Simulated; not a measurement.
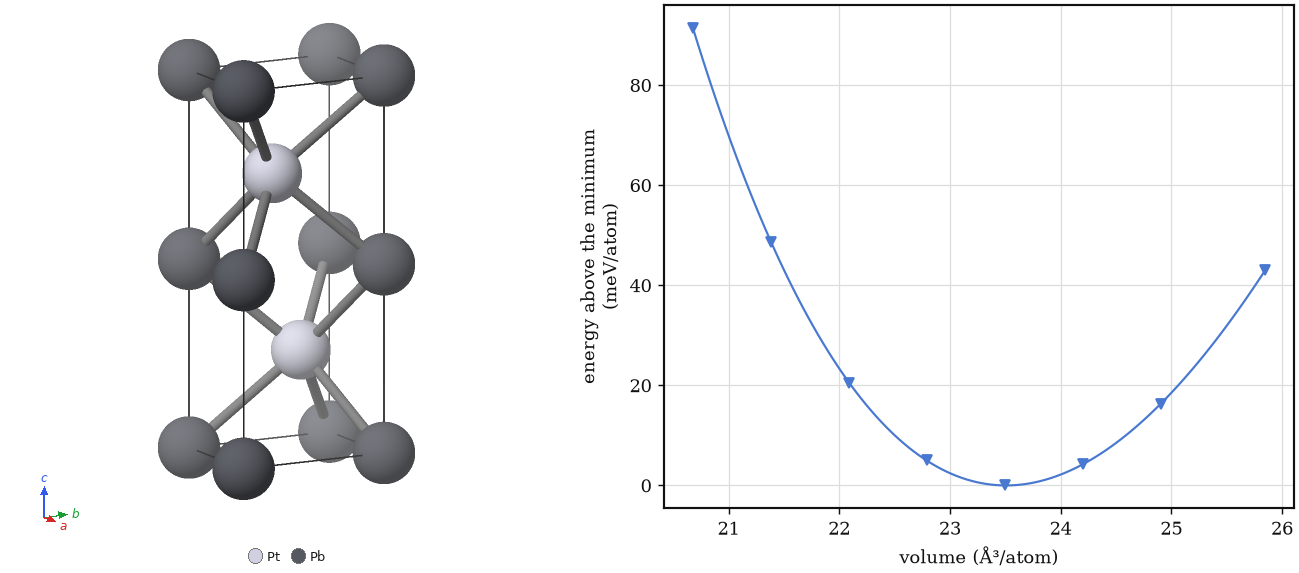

The picture above shows the energy above the minimum against volume for PtPb, space group P6_3/mmc (No. 194). The conventional cell is drawn beside the plot.

The given structure:
```
CELL_PARAMETERS angstrom
3.85947 0.00000 0.00000
-1.92973 3.34240 0.00000
0.00000 0.00000 7.28579
ATOMIC_POSITIONS crystal
Pt 0.33333 0.66667 0.25000
Pt 0.66667 0.33333 0.75000
Pb 0.00000 0.00000 0.00000
Pb 0.00000 0.00000 0.50000
```

Method: third-order Birch-Murnaghan fit to density functional energies at scaled volumes of the given relaxed cell, shape and atoms relaxed at each volume (as far as symmetry leaves them free); energies count from the fitted minimum; plane waves with PAW datasets, Γ-centred k mesh. Level: PBE, no spin polarisation.

- wave cutoff: 420 eV
- k mesh: 12×12×6
- occupations: Gaussian
- smearing width: 0.1 eV

From this curve and the settings, what does the calculation give for the pressure at the same points?

The pressure falls from 11.31 GPa at volume 20.677 Å³/atom to −5.50 GPa at 25.846 Å³/atom, and changes sign near 23.50 Å³/atom.

| volume (Å³/atom) | pressure (GPa) |
| --- | --- |
| 20.677 | 11.31 |
| 21.382 | 8.09 |
| 22.087 | 4.85 |
| 22.792 | 2.30 |
| 23.496 | 0.01 |
| 24.201 | −1.92 |
| 24.906 | −3.60 |
| 25.846 | −5.50 |

Wall time of the runs with 4 atoms in the input, where recorded: PBE fixed-volume relaxation (7 runs), 32 to 52 s each; PBE cell relaxation, 44 s. They ran on one thread of Intel Xeon Platinum 8488C (Sapphire Rapids). The times give a sense of scale, and aren't a controlled comparison. The hosts were shared with other jobs. The program was a development build.
